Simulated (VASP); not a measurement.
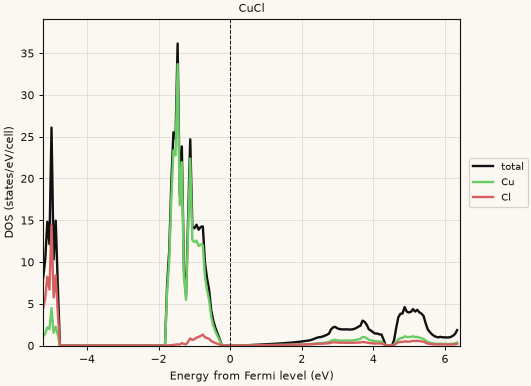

Density of states. Energies are counted from the Fermi level. The partial curves are projected inside the PAW spheres; the rest of the total lies in parts that aren't drawn and between the spheres.

System: wurtzite CuCl, space group P6_3mc (No. 186), 4 atoms in the cell.

```cif
data_structure
_symmetry_space_group_name_H-M 'P6_3mc'
_symmetry_Int_Tables_number 186
_cell_length_a 3.9100
_cell_length_b 3.9100
_cell_length_c 6.4200
_cell_angle_alpha 90.000
_cell_angle_beta 90.000
_cell_angle_gamma 120.000
_cell_volume 85.00
loop_
_atom_site_label
_atom_site_type_symbol
_atom_site_symmetry_multiplicity
_atom_site_Wyckoff_symbol
_atom_site_fract_x
_atom_site_fract_y
_atom_site_fract_z
_atom_site_occupancy
Cu1 Cu 2 b 0.66667 0.33333 0.50000 1
Cl1 Cl 2 b 0.66667 0.33333 0.88500 1
```

Computed with VASP: PBE, VASP PAW PBE potentials, release 64 (Cu, Cl), no spin polarisation, no spin-orbit coupling, 8×8×4 k mesh in the self-consistent step, 520 eV cutoff, Gaussian smearing of 0.02 eV.

Q: Is there a gap at the Fermi level, and how wide?

A: There is a gap; over the k points computed it is 0.44 eV.

Q: Which states form the top of the valence band?

A: By projected weight, the top eV of the valence band is Cu almost alone (inside the spheres).

Q: Where is the tallest peak in the window, and which states make it?

A: The tallest peak in the window is at −1.5 eV; by projected weight it is Cu almost alone (inside the spheres).

The density of states was taken on a 12×12×6 mesh with the tetrahedron method. LDA, GGA and most meta-GGA functionals understate gaps. The usual form of CuCl is zincblende.

Run time: the VASP run behind this (4 atoms in its input) took 64 s on one MPI rank of Intel Xeon 6975P-C (Granite Rapids). Launch command: `mpirun -np 1 vasp_std > vasp.out`. The host was shared with other jobs.
